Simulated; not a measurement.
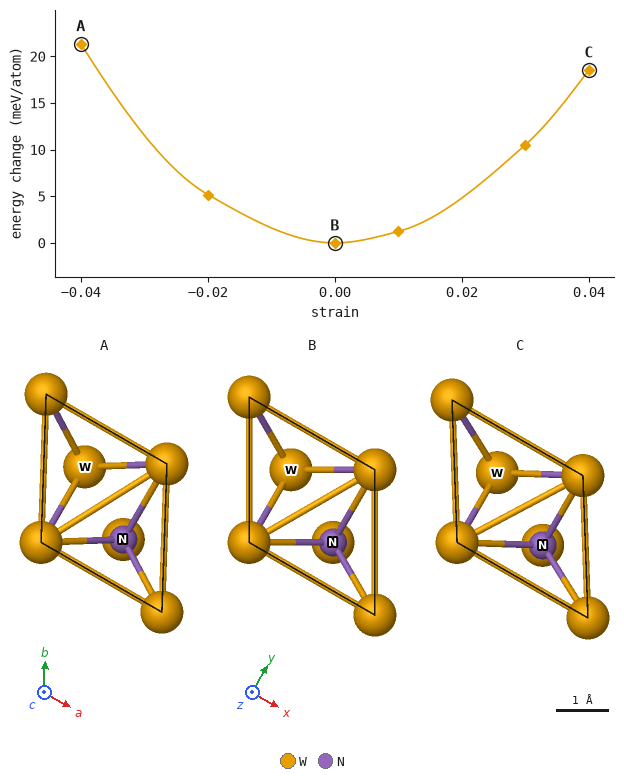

Energy scan for crystalline W$_{2}$N (P-3m1), in which the cell is strained along x and oppositely along y, with the atoms kept at their fractional coordinates. x, y and z are the Cartesian axes of the input. The lettered frames are marked on the plot. A ball-and-stick model of the cell of the calculation, seen along the c axis.

The calculation used an electronic-structure code, DFT PBE, scalar-relativistic, plane waves, PAW. Settings: plane-wave cutoff 420 eV; k-point mesh 18 × 18 × 4; occupations gaussian; smearing width 0.15 eV; no spin polarisation. Energies (free energies at the smearing named) are counted from the relaxed crystal.

**Read off the main features of the energy profile.**

Of the computed points the lowest is at the strain 0.00, 0.0 meV/atom. The end points stand at 21.4 meV/atom (−0.04) and 18.5 meV/atom (0.04). The curvature at zero strain, (1/V) d²E/dε², is about 290 GPa; it is C₁₁ + C₂₂ − 2C₁₂ with clamped ions. The distortion takes the space group from P-3m1 to C2/m. At the strain −0.04 the cell of the drawing goes a 2.833 → 2.719 Å, b 2.833 → 2.891 Å, γ 120.0° → 118.1°.

The computed points:

```tsv
strain	energy change (meV/atom)
−0.040	21.4
−0.020	5.2
0.000	0.0
0.010	1.2
0.030	10.5
0.040	18.5
```

Timing: 6 of the runs behind this (PBE single point; inputs of 9 atoms) took 43 s to 1.8 min of wall time each (median 78 s), on 2 threads of Arm Neoverse V2. Launch command: `dft run input.yaml --threads 2 --pin off --max-ram 5120MiB --backend cpu --events-out ev --progress --plain --runs-dir out`. The hosts were shared, so the times are rough. The program was a development build.
